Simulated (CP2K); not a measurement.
# Energy of Sn2Ir along an even scaling of the cell

System: Sn2Ir (Fm-3m, 3 atoms in the cell).
Method: Kohn-Sham DFT of a periodic cell, PBEsol, GTH-PBE with UZH-TZVP basis, no spin polarisation (CP2K 2026.2).

The 6 runs differ only in the geometry, by an even scaling of the cell at fixed fractional positions. The structure derives from an entry of the Crystallography Open Database.

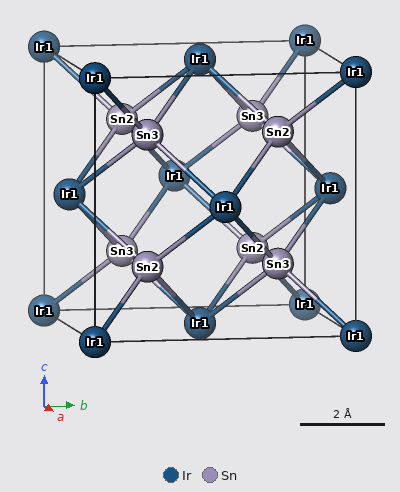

Figure 1. The structure of run 4 (ball-and-stick view of the cell 4 times as large as that of the calculation, set on its symmetry axes, seen slightly off an axis; atoms are numbered from 1 in the order of the input). An atom can appear more than once, as a periodic image.

## Input of run 4
```
&GLOBAL
  PROJECT sn2ir_eos
  RUN_TYPE ENERGY_FORCE
  PRINT_LEVEL LOW
&END GLOBAL
&FORCE_EVAL
  METHOD QS
  STRESS_TENSOR ANALYTICAL
  &DFT
    BASIS_SET_FILE_NAME BASIS_MOLOPT_UZH
    POTENTIAL_FILE_NAME POTENTIAL_UZH
    WFN_RESTART_FILE_NAME previous-RESTART.kp
    &MGRID
      CUTOFF 450
      REL_CUTOFF 60
      NGRIDS 5
    &END MGRID
    &QS
      METHOD GPW
      EPS_DEFAULT 1.0E-10
    &END QS
    &KPOINTS
      SCHEME MONKHORST-PACK 7 7 7
      GAMMA_CENTERED T
      SYMMETRY T
      SYMMETRY_BACKEND SPGLIB
    &END KPOINTS
    &SCF
      SCF_GUESS RESTART
      EPS_SCF 1.0E-6
      MAX_SCF 100
      ADDED_MOS 15
      CHOLESKY OFF
      EPS_EIGVAL 1.0E-7
      &DIAGONALIZATION ON
        ALGORITHM STANDARD
      &END DIAGONALIZATION
      &MIXING ON
        METHOD BROYDEN_MIXING
        ALPHA 0.4
        BETA 1.5
        NBUFFER 8
      &END MIXING
      &SMEAR ON
        METHOD FERMI_DIRAC
        ELECTRONIC_TEMPERATURE [K] 580.226
      &END SMEAR
    &END SCF
    &XC
      &XC_FUNCTIONAL
        &GGA_X_PBE_SOL
        &END GGA_X_PBE_SOL
        &GGA_C_PBE_SOL
        &END GGA_C_PBE_SOL
      &END XC_FUNCTIONAL
    &END XC
    &PRINT
      &KPOINTS ON
      &END KPOINTS
      &MULLIKEN ON
      &END MULLIKEN
      &MO ON
        ENERGIES T
        OCCUPATION_NUMBERS T
        &EACH
          QS_SCF 0
        &END EACH
        ADD_LAST NUMERIC
      &END MO
    &END PRINT
  &END DFT
  &SUBSYS
    &CELL
      ABC 4.5113233977 4.5113233976 4.5113233976
      ALPHA_BETA_GAMMA 60.0000000000 60.0000000000 59.9999999999
      PERIODIC XYZ
    &END CELL
    &COORD
      Ir  0.0000000000 0.0000000000 0.0000000000
      Sn  6.7669850965 3.9069206670 2.7626100972
      Sn  2.2556616988 1.3023068890 0.9208700324
    &END COORD
    &KIND Ir
      BASIS_SET TZVP-MOLOPT-PBE-GTH-q17
      POTENTIAL GTH-PBE-q17
    &END KIND
    &KIND Sn
      BASIS_SET TZVP-MOLOPT-PBE-GTH-q4
      POTENTIAL GTH-PBE-q4
    &END KIND
    &PRINT
      &ATOMIC_COORDINATES ON
      &END ATOMIC_COORDINATES
      &CELL ON
      &END CELL
    &END PRINT
  &END SUBSYS
  &PRINT
    &FORCES ON
    &END FORCES
    &STRESS_TENSOR ON
    &END STRESS_TENSOR
  &END PRINT
&END FORCE_EVAL
```

Command:
```bash
OMP_NUM_THREADS=1 cp2k.psmp -i sn2ir_eos.inp -o sn2ir_eos.out
```

Run 2 has the same physical settings and fractional positions; its lattice vectors (Å) are:
```
   4.421073    0.000000    0.000000
   2.210536    3.828761    0.000000
   2.210536    1.276254    3.609791
```

## Results, with one run withheld

```csv
run,volume per atom (Å³),"free energy per atom, from the lowest run given (meV)",pressure (GPa)
1,19.944,103.12,16.50
2,20.368,?,?
3,20.792,36.41,8.98
4,21.641,5.06,3.13
5,22.065,0.00,0.75
6,22.490,0.84,−1.34
```

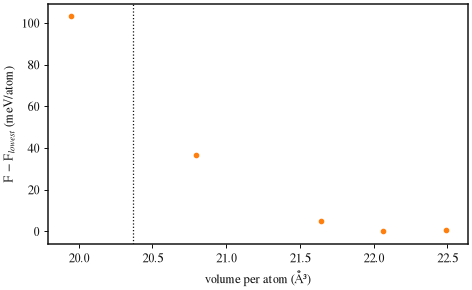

Figure 2. Free energy per atom of the runs given; the dotted line marks run 2.

Estimate the energy of run 2 from the others.

A cubic polynomial in V^(−2/3) (the Birch–Murnaghan form), fitted to the 5 runs given, misses them by under 0.01 meV per atom. With x = V^(−2/3) − 0.12992 Å⁻², it reads F = 12.24 + 7581.2 x + 1.1724e+06 x² + 8.9911e+06 x³ (meV per atom). At run 2 it gives 64.73 meV per atom, and the run itself gives 64.78. The slope of the fit gives a pressure −dF/dV of 12.52 GPa there, and the run prints 12.52 GPa. The fit has its minimum at 22.211 Å³ per atom, where V d²F/dV² gives 111 GPa: the bulk modulus at this level, since symmetry fixes the shape and the positions.

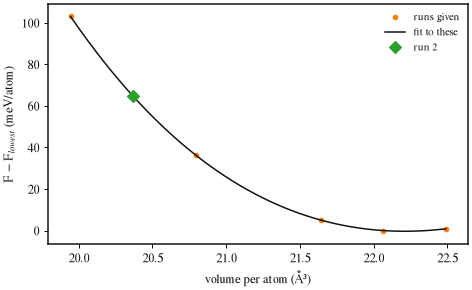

Figure 3. The fit and the withheld run.

## Some lines of the output (run 2)
```
[...]
 CELL| Volume [angstrom^3]:                                            61.103762
 CELL_REF| Volume [angstrom^3]:                                        61.103762
                        Smear method:                                FERMI_DIRAC
  Step     Update method      Time    Convergence         Total energy    Change
  Fermi energy:                                                 0.32359612652976
  Total energy:                                              -112.05515545816252
  Total energy (extrapolated to T->0):                       -112.05503702147107
 MO| E(Fermi):            0.323596 a.u.          8.805498 eV
 MO| Band gap:            0.131976 a.u.          3.591246 eV
```

Notes: Spin–orbit coupling is left out, which matters for Ir.

Timing: 6 timed runs behind this (PBEsol single point; inputs of 3 atoms) took 37 to 48 s of wall time each (median 42 s), on one thread of Intel Xeon 6975P-C (Granite Rapids). The hosts were shared, so the times are rough.
